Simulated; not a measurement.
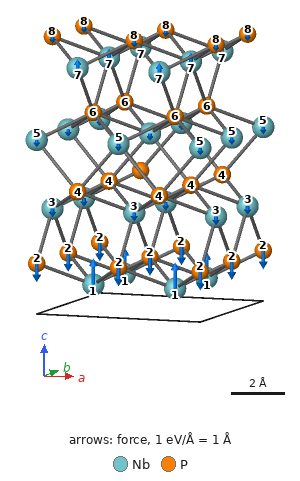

Starting geometry of a slab of composition NbP (cut from the I4_1md phase) with the computed forces as blue arrows. The picture is a ball-and-stick view of the 2 × 2 repeat of the cell, outlined in the plane, without the vacuum, seen slightly off an axis.

Case: (0 0 1) slab, atoms relaxed. The slab is the (0 0 1) face of NbP.

The calculation used an electronic-structure code, DFT PBEsol, scalar-relativistic, plane waves, PAW. Set-up: plane-wave cutoff 420 eV; k-point mesh 10 × 10 × 1; occupations gaussian; smearing width 0.1 eV; no spin polarisation; dipole correction; atoms relaxed in a fixed cell; force threshold 0.02 eV/Å; at most 60 steps.

Question: Is this structure relaxed? If not, where do the atoms go?

Answer: It isn't relaxed: the largest force vector, on Nb1, is 1.00 eV/Å. The atoms end up moving mostly along the starting forces (cosine between the two patterns 0.86). After 3 accepted moves (4 points after the start) the energy has fallen by 65.9 meV per cell of the calculation. The largest force component goes from 1 to 0.015 eV/Å. 1 step only repeated the SCF at the same geometry. The atom that moves furthest relative to the layer's centre is Nb1 (0.095 Å along the normal (+c)). By element the largest moves are Nb 0.095 Å, P 0.039 Å. The cell doesn't change. Near-neighbour distances that change, for instance: Nb1–Nb3 3.275 → 3.182 Å, Nb1–P2 2.525 → 2.485 Å, Nb5–Nb7 3.275 → 3.294 Å, Nb7–P8 2.525 → 2.509 Å. Bond angles that change, for instance: P2–Nb1–P2 136.8° → 141.7°, Nb1–P2–Nb1 136.8° → 141.7°, Nb1–P2–Nb3 81.0° → 78.9°.

Run time: the PBEsol relaxation behind this (8 atoms in its input) took 3.9 min on one thread of AMD EPYC 7R43 (Zen 3), with a peak memory of 0.68 GiB. Launch command: `dft run input.yaml --threads 1 --pin off --max-ram 2560MiB --backend cpu --events-out ev --progress --plain --runs-dir out`. The host was shared, so the time is rough. The program was a development build.
